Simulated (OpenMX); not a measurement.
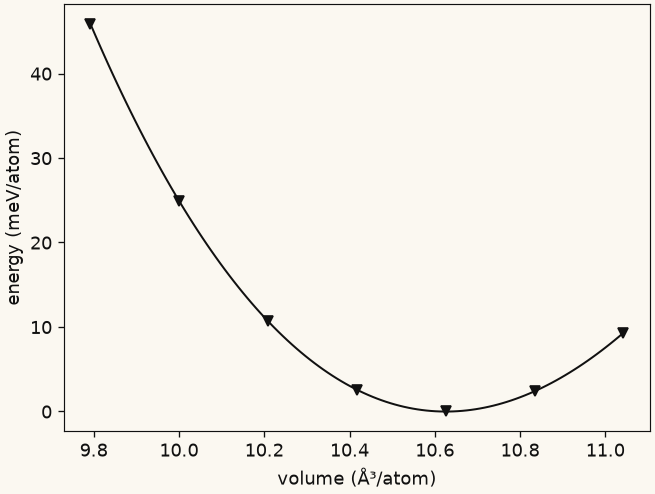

The picture above shows the energy against volume.

Calculation (OpenMX 3.8.5): DFT in numerical atomic orbitals with pseudopotentials, no spin polarisation; energies at scaled volumes of the given cell, shape and fractions fixed, counted from the fit's minimum, third-order Birch-Murnaghan fit. Level: PBE.

> For which of these solids was it computed?
A. Cu, Fm-3m (No. 225)
B. ScAs, Fm-3m (No. 225)
C. AlN, F-43m (No. 216)

C, AlN: energy from 0.00 meV/atom to 45.85 meV/atom, V0 10.63 Å³/atom, B0 195 GPa. The others give: ScAs, energy from 0.34 meV/atom to 46.74 meV/atom, V0 20.93 Å³/atom, B0 86.8 GPa; Cu, energy from 0.13 meV/atom to 47.61 meV/atom, V0 12.19 Å³/atom, B0 130 GPa.

For ScAs, limits of the calculation: few d functions beyond semicore; one d function on a transition metal.

Timing: 21 of the runs behind this (PBE single point) needed 31 to 89 s of wall time each (median 59 s), on one thread of Arm Neoverse N1 or Arm Neoverse V2. Launch command of the longest: `openmx ScAs.dat -nt 1 > ScAs.std`. The hosts were shared with other jobs, which can slow a run.
